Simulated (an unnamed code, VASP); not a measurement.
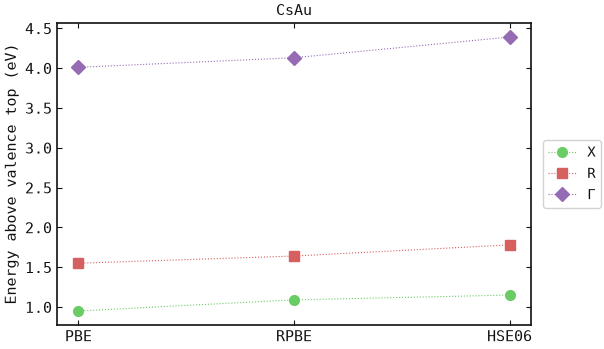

Lowest conduction level at each named k point, counted from the valence-band top at R, by several methods on one cell of CsCl-type CsAu, space group Pm-3m, 2 atoms in the cell; cubic a = 4.258 Å. All runs are without spin-orbit coupling and carry no moments.

```csv
method,program,X (eV),R (eV),Γ (eV)
PBE,VASP,0.95,1.55,4.01
RPBE,unnamed-code LAPW,1.09,1.64,4.13
HSE06,VASP,1.15,1.78,4.39
```

One method is left out: r2SCAN-EpsX. Predict its row. It was run as: r2SCAN-EpsX, a hybrid whose share of exact exchange is set to 1/ε∞, VASP PAW PBE potentials, release 64 (Au, Cs_sv), 4×4×4 k mesh, 520 eV cutoff, Gaussian smearing of 0.02 eV (VASP 6.6.1).

Answer. Exact exchange opens the gap over the semilocal values shown, the highest of which is 1.09 eV (RPBE) at X. r2SCAN-EpsX gives 1.80 eV at X, 2.39 eV at R and 5.01 eV at Γ, which is +0.85 eV from PBE at X.

Does r2SCAN-EpsX shift these levels rigidly from PBE?

Answer. The shifts are +0.85 eV at X, +0.84 eV at R and +1.00 eV at Γ, and at points that aren't plotted +0.95 eV (M): over the named points that both runs hold, a spread of 0.16 eV on a mean of 0.91 eV, so one shift describes them only roughly.

How do the methods rank at X?

Answer. From low to high: PBE 0.95, RPBE 1.09, HSE06 1.15, r2SCAN-EpsX 1.80 eV. Too close to rank are RPBE against HSE06 (different programs, potentials, meshes and cutoffs).

Settings. PBE: VASP PAW PBE potentials, release 64 (Au, Cs_sv), 6×6×6 k mesh, 520 eV cutoff, Fermi-Dirac smearing of 0.05 eV (VASP). RPBE: all-electron LAPW, 6×6×6 k mesh, Gaussian smearing of 0.1 eV (unnamed code). HSE06: VASP PAW PBE potentials, release 64 (Au, Cs_sv), 4×4×4 k mesh, 520 eV cutoff, Gaussian smearing of 0.02 eV (VASP).

These are four of the 8 methods that were run on this cell. The runs come from different programs and meshes, which adds differences of its own. Spin-orbit coupling is left out, which matters for Au and Cs. LDA, GGA and most meta-GGA functionals understate gaps. HSE06 and r2SCAN-EpsX: the PAW data sets were made with another functional. HSE06 and r2SCAN-EpsX: the k mesh is thin for exact exchange.

Wall times: RPBE single point in the unnamed code, 7.3 s on one thread. They ran on various AMD EPYC and Intel Xeon processors. The times give a sense of scale, and aren't a controlled comparison. The hosts were shared, and the unnamed code was a development build.
